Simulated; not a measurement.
**LuN (rocksalt): from the first guess to the electronic structure**

Task: find the zero-pressure cell of LuN (rocksalt) and describe its electrons.

Method: DFT HSE06, scalar-relativistic, plane waves, PAW (the target; the first runs use scalar-relativistic PBE).

**Measured values to compare with.**

“Pressure-induced formation of cubic lutetium hydrides derived from trigonal LuH3”, 2023, arxiv:2304.04310 quotes, for a bulk crystal of LuN: lattice constant a 4.7563 ± 0.0004 Å.

The runs below are set against these values where they give the same quantity.

### 1 The starting structure

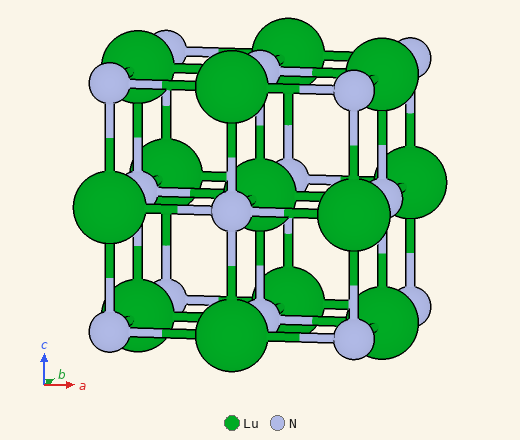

Start, viewed slightly off an axis; lutetium green, nitrogen light blue. Atoms on the faces are drawn again on the opposite ones. The cell drawn here is the conventional one.

Structure file:

```
Lu N
1.0
     0.00000    2.39092    2.39092
     2.39092    0.00000    2.39092
     2.39092    2.39092    0.00000
Lu N
1 1
Direct
  0.50000 0.50000 0.50000
  0.00000 0.00000 0.00000
```

### 2 At the starting volume (PBE, 8×8×8 mesh)

input.yaml

```yaml
crystal:
  lattice:
    - [0.0, 2.3909168782, 2.3909168782]
    - [2.3909168782, 0.0, 2.3909168782]
    - [2.3909168782, 2.3909168782, 0.0]
  atoms:
    - { symbol: Lu, position: [0.5, 0.5, 0.5] }
    - { symbol: "N", position: [0.0, 0.0, 0.0] }
basis:
  ecutwfc: 420
  ecutrho_ratio: 4
kpoints:
  mp_grid: { grid: [8, 8, 8] }
hamiltonian:
  xc: pbe
scf:
  occupations: { method: gaussian, width: 0.05 }
output:
  forces: true
  stress: true
  eigenvalues: true
```

The run is started by

```sh
$ dft run input.yaml --threads 4 --pin off --max-ram 8192MiB --backend cpu --events-out ev --progress --plain --runs-dir out
```

Standard output, shortened:

```text
Warning: RAYON_NUM_THREADS=4 ignored (pool sized by the plan → 4); use --threads N
[...]
Pseudopotentials: kind: paw
Pseudopotential: Lu, paw, valence charge 25, recommended cutoff 420 eV (normal), Lu.paw
Pseudopotential: N, paw, valence charge 5, recommended cutoff 420 eV (normal), N.paw
Functional definition: PBE
[...]
Crystal: 2 atoms, lattice volume = 27.335 Å³
Basis set: ecut = 420 eV, 531 PW (Γ), exchange–correlation on 48×48×48 points (8 copies of the dense FFT grid, shifted against one another)
Bands: 19, of which v1, the nominal top of the filled ones, is band 15 counted from 1 (14 counted from 0)
Symmetry: 48 space group operations
Space group: Fm-3m (ITA 225), of the structure as read, at distance tolerance 3.0e-5 Å
k-points: 29 of 512
[...]
SCF iter   1: F=—  HF=-15119.948189 eV  |F-HF|=—  |Δ(HF+E_count)|=         —  Δρ=7.45e-4  dr2=9.24e-5  ethr=1.77e-3  ⟨swp⟩=5.2  Hψ=3138  notcnv=0
[...]
SCF iter   6: F=-15119.945871 eV  HF=-15119.945871 eV  |F-HF|=2.85e-8  |Δ(HF+E_count)|=   8.49e-8  Δρ=1.15e-5  dr2=5.64e-9  ethr=2.29e-10  ⟨swp⟩=8.7  Hψ=3475  notcnv=0
[...]
SCF converged after 6 iterations
Free energy (F): -15119.945871 eV
[...]
E sigma→0 (E₀):  -15119.945745 eV
Entropy (-TS):   -0.000252 eV (-0.126 meV/atom)
Fermi energy:    16.460018 eV
[...]
--- Forces (eV/Å), atoms counted from 1 ---
  atom   1  Lu     0.00000000    -0.00000000    -0.00000000
  atom   2  N     -0.00000000     0.00000000     0.00000000
[...]
--- Stress (GPa, compression-positive) ---
       -2.123361       0.000000      -0.000000
       -0.000000      -2.123361      -0.000000
       -0.000000       0.000000      -2.123361
  P = ⅓ Tr σ = -2.1234 GPa (-21.234 kbar)
--- Band table (eV; the first three rows and the last of 29) ---
  k-point 0: bands = ["-38.1538", "-8.6223", "-8.6223", "-8.6223", "2.5158", "12.8399", "12.8399", "12.8399", "13.0123", "13.1833", "13.1833", "13.1833", "16.4862", "16.4862", "16.4862", "19.6709", "19.6709", "19.6709", "19.7264"]
[...]
```

Wall time 1.1 s (4 threads of Arm Neoverse V1, shared host); peak memory 0.3 GiB.

In short: volume 13.668 Å³/atom, pressure -2.12 GPa, metallic.

### 3 Stepping to 13.474 Å³/atom (PBE, 8×8×8 mesh)

Changes to input.yaml since step 2:

```diff
@@ -2,5 +2,5 @@
   lattice:
-    - [0.0, 2.3909168782, 2.3909168782]
-    - [2.3909168782, 0.0, 2.3909168782]
-    - [2.3909168782, 2.3909168782, 0.0]
+    - [0.0, 2.3795814892, 2.3795814892]
+    - [2.3795814892, 0.0, 2.3795814892]
+    - [2.3795814892, 2.3795814892, 0.0]
   atoms:
```

The run is started by

```sh
$ dft run input.yaml --threads 4 --pin off --max-ram 8192MiB --backend cpu --events-out ev --progress --plain --runs-dir out
```

Standard output, shortened:

```text
Warning: RAYON_NUM_THREADS=4 ignored (pool sized by the plan → 4); use --threads N
[...]
[... 4 set-up lines as earlier in the session ...]
[...]
Crystal: 2 atoms, lattice volume = 26.948 Å³
Basis set: ecut = 420 eV, 531 PW (Γ), exchange–correlation on 48×48×48 points (8 copies of the dense FFT grid, shifted against one another)
Bands: 19, of which v1, the nominal top of the filled ones, is band 15 counted from 1 (14 counted from 0)
[... 2 set-up lines as earlier in the session ...]
k-points: 29 of 512
[...]
SCF iter   1: F=—  HF=-15119.950425 eV  |F-HF|=—  |Δ(HF+E_count)|=         —  Δρ=6.74e-4  dr2=5.96e-5  ethr=1.77e-3  ⟨swp⟩=5.2  Hψ=3113  notcnv=0
[...]
SCF iter   6: F=-15119.948197 eV  HF=-15119.948197 eV  |F-HF|=1.41e-8  |Δ(HF+E_count)|=   4.52e-7  Δρ=6.21e-6  dr2=1.85e-9  ethr=3.33e-10  ⟨swp⟩=8.8  Hψ=3621  notcnv=0
[...]
SCF converged after 6 iterations
Free energy (F): -15119.948197 eV
[...]
E sigma→0 (E₀):  -15119.948138 eV
Entropy (-TS):   -0.000118 eV (-0.059 meV/atom)
Fermi energy:    16.713215 eV
[...]
--- Forces (eV/Å), atoms counted from 1 ---
  atom   1  Lu     0.00000000    -0.00000000    -0.00000000
  atom   2  N     -0.00000000     0.00000000     0.00000000
[...]
--- Stress (GPa, compression-positive) ---
        0.232001       0.000000      -0.000000
       -0.000000       0.232001       0.000000
       -0.000000       0.000000       0.232001
  P = ⅓ Tr σ = 0.2320 GPa (2.320 kbar)
--- Band table (eV; the first three rows and the last of 29) ---
  k-point 0: bands = ["-37.8392", "-8.3011", "-8.3011", "-8.3011", "2.7176", "13.1341", "13.1341", "13.1341", "13.3203", "13.4978", "13.4978", "13.4978", "16.7640", "16.7640", "16.7640", "19.9473", "19.9473", "19.9473", "20.1169"]
[...]
```

It took 0.54 s on 4 threads of Arm Neoverse V1, shared host; peak memory 0.29 GiB.

Result: volume 13.474 Å³/atom, pressure 0.23 GPa, a metal on this mesh.

### 4 First run at HSE06

Changes to input.yaml since step 3:

```diff
@@ -14,3 +14,3 @@
 hamiltonian:
-  xc: pbe
+  xc: hse06
 scf:
```

The run is started by

```sh
$ dft run input.yaml --threads 4 --pin off --max-ram 8192MiB --backend cpu --events-out ev --progress --plain --runs-dir out
```

Standard output, shortened:

```text
Warning: output.stress: scf.convergence.dr2_threshold = 1e-7 eV (the SCF's general default) is looser than the 2e-10 eV advised for a printed stress (1e-10 eV for each atom of the cell: 2). What an SCF threshold leaves in a stress goes as its square root, and in the free energy as the [...]
Warning: output.stress: scf.exx.energy_threshold = 1e-6 eV is looser than the 2e-8 eV advised for a stress under a hybrid functional (1e-8 eV for each atom of the cell: 2). Every SCF of the exchange loop can meet its threshold on dr2 while the loop round them stops early: no threshold on [...]
Warning: RAYON_NUM_THREADS=4 ignored (pool sized by the plan → 4); use --threads N
[...]
[... 3 set-up lines as earlier in the session ...]
Functional definition: HSE06
[...]
Crystal: 2 atoms, lattice volume = 26.948 Å³
Basis set: ecut = 420 eV, 531 PW (Γ), exchange–correlation on 48×48×48 points (8 copies of the dense FFT grid, shifted against one another)
[...]
hybrid outer 3: dexx = +8.385e-10 eV, tail = 5.13e-10 eV, Δε = 1.79e-4 eV (about 2.81e-5 eV left of the loop's levels), ΔF = 3.16e-29 eV/Å (tail 2.29e-29)
hybrid SCF converged: 3 outer / 14 inner (+6 warm-up), last move |dexx| = 8.38e-10 eV, tail = 5.13e-10 eV
Stability not checked: this state was not tested for a lower state beside it, because the functional holds exact exchange (a hybrid, or Hartree-Fock), whose exchange loop this test does not read (fock_operator; see scf.lower_state_search)
Free energy (F): -15119.760493 eV
Frozen-core exchange: fock
[...]
E sigma→0 (E₀):  -15119.760493 eV
Fermi energy:    16.477193 eV
[...]
--- Forces (eV/Å), atoms counted from 1 ---
  atom   1  Lu     0.00000000     0.00000000     0.00000000
  atom   2  N     -0.00000000     0.00000000     0.00000000
[...]
--- Stress (GPa, compression-positive) ---
       -0.217512      -0.000000      -0.000000
        0.000000      -0.217512       0.000000
        0.000000       0.000000      -0.217512
  P = ⅓ Tr σ = -0.2175 GPa (-2.175 kbar)
--- Band table (eV; the first three rows and the last of 29) ---
  k-point 0: bands = ["-41.0288", "-10.1634", "-10.1634", "-10.1634", "0.5805", "10.3409", "10.3409", "10.3409", "10.4407", "10.5954", "10.5954", "10.5954", "16.0295", "16.0295", "16.0295", "20.5169", "20.5169", "20.5169", "20.6960"]
[...]
```

Run time: 25 s. Hardware: 4 threads of Arm Neoverse V1, shared host; peak memory 1.8 GiB.

In short: volume 13.474 Å³/atom, pressure -0.22 GPa, gap on the mesh 0.90 eV.

### 5 Stepping to 13.420 Å³/atom

Changes to input.yaml since step 4:

```diff
@@ -2,5 +2,5 @@
   lattice:
-    - [0.0, 2.3795814892, 2.3795814892]
-    - [2.3795814892, 0.0, 2.3795814892]
-    - [2.3795814892, 2.3795814892, 0.0]
+    - [0.0, 2.3764044741, 2.3764044741]
+    - [2.3764044741, 0.0, 2.3764044741]
+    - [2.3764044741, 2.3764044741, 0.0]
   atoms:
```

The run is started by

```sh
$ dft run input.yaml --threads 4 --pin off --max-ram 8192MiB --backend cpu --events-out ev --progress --plain --runs-dir out
```

Standard output, shortened:

```text
Warning: output.stress: scf.convergence.dr2_threshold = 1e-7 eV (the SCF's general default) is looser than the 2e-10 eV advised for a printed stress (1e-10 eV for each atom of the cell: 2). What an SCF threshold leaves in a stress goes as its square root, and in the free energy as the [...]
Warning: output.stress: scf.exx.energy_threshold = 1e-6 eV is looser than the 2e-8 eV advised for a stress under a hybrid functional (1e-8 eV for each atom of the cell: 2). Every SCF of the exchange loop can meet its threshold on dr2 while the loop round them stops early: no threshold on [...]
Warning: RAYON_NUM_THREADS=4 ignored (pool sized by the plan → 4); use --threads N
[...]
[... 4 set-up lines as earlier in the session ...]
[...]
Crystal: 2 atoms, lattice volume = 26.841 Å³
Basis set: ecut = 420 eV, 531 PW (Γ), exchange–correlation on 48×48×48 points (8 copies of the dense FFT grid, shifted against one another)
[...]
hybrid outer 3: dexx = +8.538e-10 eV, tail = 5.24e-10 eV, Δε = 1.83e-4 eV (about 2.88e-5 eV left of the loop's levels), ΔF = 2.42e-29 eV/Å (tail 1.74e-29)
hybrid SCF converged: 3 outer / 14 inner (+6 warm-up), last move |dexx| = 8.54e-10 eV, tail = 5.24e-10 eV
Stability not checked: this state was not tested for a lower state beside it, because the functional holds exact exchange (a hybrid, or Hartree-Fock), whose exchange loop this test does not read (fock_operator; see scf.lower_state_search)
Free energy (F): -15119.760419 eV
Frozen-core exchange: fock
[...]
E sigma→0 (E₀):  -15119.760419 eV
Fermi energy:    16.547453 eV
[...]
--- Forces (eV/Å), atoms counted from 1 ---
  atom   1  Lu     0.00000000    -0.00000000     0.00000000
  atom   2  N     -0.00000000    -0.00000000    -0.00000000
[...]
--- Stress (GPa, compression-positive) ---
        0.525395       0.000000       0.000000
        0.000000       0.525395      -0.000000
       -0.000000      -0.000000       0.525395
  P = ⅓ Tr σ = 0.5254 GPa (5.254 kbar)
--- Band table (eV; the first three rows and the last of 29) ---
  k-point 0: bands = ["-40.9389", "-10.0718", "-10.0718", "-10.0718", "0.6369", "10.4288", "10.4288", "10.4288", "10.5309", "10.6873", "10.6873", "10.6873", "16.1067", "16.1067", "16.1067", "20.5949", "20.5949", "20.5949", "20.8095"]
[...]
```

Run time: 24 s. Hardware: 4 threads of Arm Neoverse V1, shared host; peak memory 1.8 GiB.

This gives: volume 13.420 Å³/atom, pressure 0.53 GPa, mesh gap 0.88 eV.

### 6 Next volume: 13.458 Å³/atom

Changes to input.yaml since step 5:

```diff
@@ -2,5 +2,5 @@
   lattice:
-    - [0.0, 2.3764044741, 2.3764044741]
-    - [2.3764044741, 0.0, 2.3764044741]
-    - [2.3764044741, 2.3764044741, 0.0]
+    - [0.0, 2.378644918, 2.378644918]
+    - [2.378644918, 0.0, 2.378644918]
+    - [2.378644918, 2.378644918, 0.0]
   atoms:
```

The run is started by

```sh
$ dft run input.yaml --threads 4 --pin off --max-ram 8192MiB --backend cpu --events-out ev --progress --plain --runs-dir out
```

Standard output, shortened:

```text
Warning: output.stress: scf.convergence.dr2_threshold = 1e-7 eV (the SCF's general default) is looser than the 2e-10 eV advised for a printed stress (1e-10 eV for each atom of the cell: 2). What an SCF threshold leaves in a stress goes as its square root, and in the free energy as the [...]
Warning: output.stress: scf.exx.energy_threshold = 1e-6 eV is looser than the 2e-8 eV advised for a stress under a hybrid functional (1e-8 eV for each atom of the cell: 2). Every SCF of the exchange loop can meet its threshold on dr2 while the loop round them stops early: no threshold on [...]
Warning: RAYON_NUM_THREADS=4 ignored (pool sized by the plan → 4); use --threads N
[...]
[... 4 set-up lines as earlier in the session ...]
[...]
Crystal: 2 atoms, lattice volume = 26.917 Å³
Basis set: ecut = 420 eV, 531 PW (Γ), exchange–correlation on 48×48×48 points (8 copies of the dense FFT grid, shifted against one another)
[...]
hybrid outer 3: dexx = +8.428e-10 eV, tail = 5.17e-10 eV, Δε = 1.81e-4 eV (about 2.84e-5 eV left of the loop's levels), ΔF = 3.37e-29 eV/Å (tail 2.44e-29)
hybrid SCF converged: 3 outer / 14 inner (+6 warm-up), last move |dexx| = 8.43e-10 eV, tail = 5.17e-10 eV
Stability not checked: this state was not tested for a lower state beside it, because the functional holds exact exchange (a hybrid, or Hartree-Fock), whose exchange loop this test does not read (fock_operator; see scf.lower_state_search)
Free energy (F): -15119.760581 eV
Frozen-core exchange: fock
[...]
E sigma→0 (E₀):  -15119.760581 eV
Fermi energy:    16.497871 eV
[...]
--- Forces (eV/Å), atoms counted from 1 ---
  atom   1  Lu     0.00000000    -0.00000000     0.00000000
  atom   2  N     -0.00000000     0.00000000    -0.00000000
[...]
--- Stress (GPa, compression-positive) ---
       -0.000675       0.000000       0.000000
        0.000000      -0.000675      -0.000000
       -0.000000      -0.000000      -0.000675
  P = ⅓ Tr σ = -0.0007 GPa (-0.007 kbar)
--- Band table (eV; the first three rows and the last of 29) ---
  k-point 0: bands = ["-41.0023", "-10.1364", "-10.1364", "-10.1364", "0.5971", "10.3667", "10.3667", "10.3667", "10.4673", "10.6224", "10.6224", "10.6224", "16.0522", "16.0522", "16.0522", "20.5398", "20.5398", "20.5398", "20.7294"]
[...]
```

Wall time 24 s (4 threads of Arm Neoverse V1, shared host); peak memory 1.8 GiB.

Read off: volume 13.458 Å³/atom, pressure 0.00 GPa, mesh gap 0.89 eV.

### 7 Pressure against volume so far

```tsv
step	level	mesh	relaxed	volume (Å³/atom)	pressure (GPa)
2	PBE	8×8×8	nothing	13.668	-2.12
3	PBE	8×8×8	nothing	13.474	0.23
4	HSE06	8×8×8	nothing	13.474	-0.22
5	HSE06	8×8×8	nothing	13.420	0.53
6	HSE06	8×8×8	nothing	13.458	0.00
```

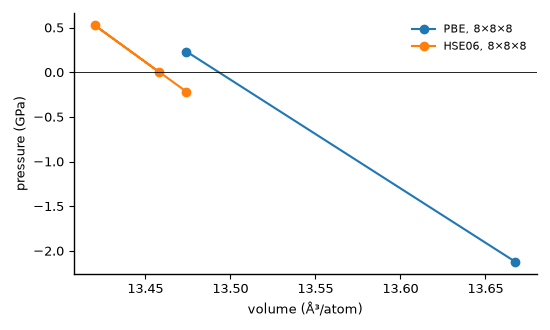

Pressure against volume, run by run.

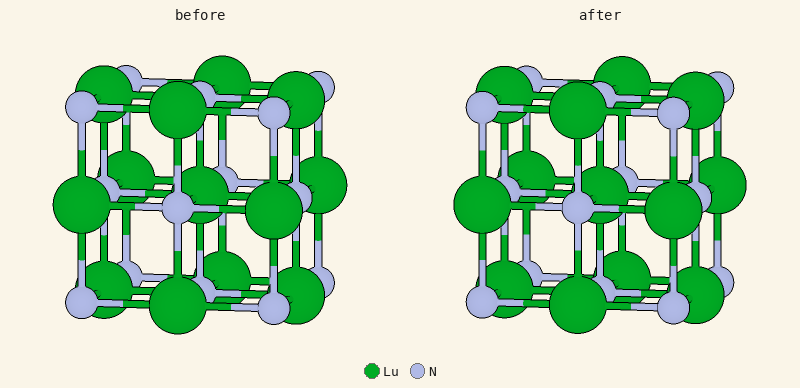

The structure before (left) and after (right), at one scale. Drawn in the start's conventional cell.

How the cell compares, before and after:

| cell as typed | before | after | change |
| --- | --- | --- | --- |
| a (Å) | 3.381 | 3.364 | -0.5 % |
| b (Å) | 3.381 | 3.364 | -0.5 % |
| c (Å) | 3.381 | 3.364 | -0.5 % |
| volume (Å³/atom) | 13.668 | 13.458 | -1.5 % |
| shortest distance (Å) | 2.391 | 2.379 | -0.5 % |
| space group | Fm-3m | Fm-3m | same |

(Part 1 of 2 ends here.)
